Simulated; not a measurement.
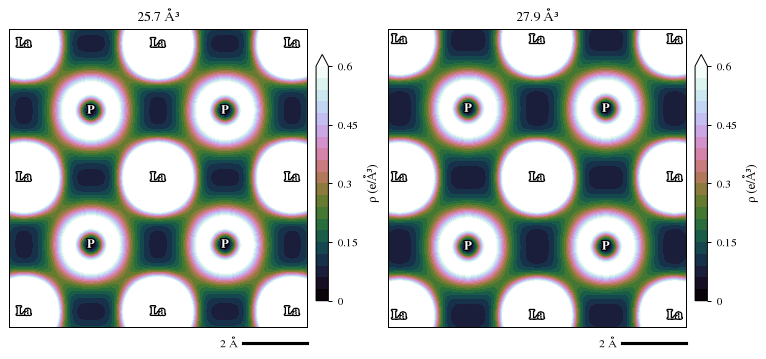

LaP. The valence charge density (pseudo) of cells scaled evenly to different volumes (given per atom above each panel), on the (110) plane of each (indices in the axes of the cell below), at one length scale and on one colour scale.

All numbers below come from an electronic-structure code, Kohn-Sham DFT of a periodic cell, PBE0, built-in PAW.

The largest cell:

```
CELL_PARAMETERS angstrom
0.00000 3.03245 3.03245
3.03245 0.00000 3.03245
3.03245 3.03245 0.00000
ATOMIC_POSITIONS crystal
La 0.00000 0.00000 0.00000
P 0.50000 0.50000 0.50000
```

| volume (Å³/atom) | La–P contact in the plane (Å) | ρ at its midpoint (e/Å³) | pressure (GPa) | gap on the mesh (eV) | 
| --- | --- | --- | --- | --- |
| 25.70 | 2.951 | 0.261 | 6.9 | 0.46 | 
| 26.25 | 2.972 | ? | ? | ? | 
| 27.89 | 3.032 | 0.230 | −0.5 | 0.72 | 

### What values belong in the row with question marks?

Over the known rows ln ρ falls by 1.56 per Å of La–P distance (the line through the two), which gives 0.253 e/Å³ at 2.972 Å; the calculation gives 0.252 e/Å³. For the pressure, a straight line in volume between the neighbouring rows gives 5.0 GPa; the calculation gives 4.7, lower because pressure rises ever faster on compression. For the gap on the mesh, a straight line in volume between the neighbouring rows gives 0.53 eV; the calculation gives 0.53.

Time and hardware: 3 timed runs behind this (PBE0 single point; inputs of 2 atoms) took 24 to 78 s of wall time each, on one NVIDIA H100 GPU, with 2 threads of AMD EPYC 7R13 (Zen 3). The hosts were shared with other jobs. The program was a development build.
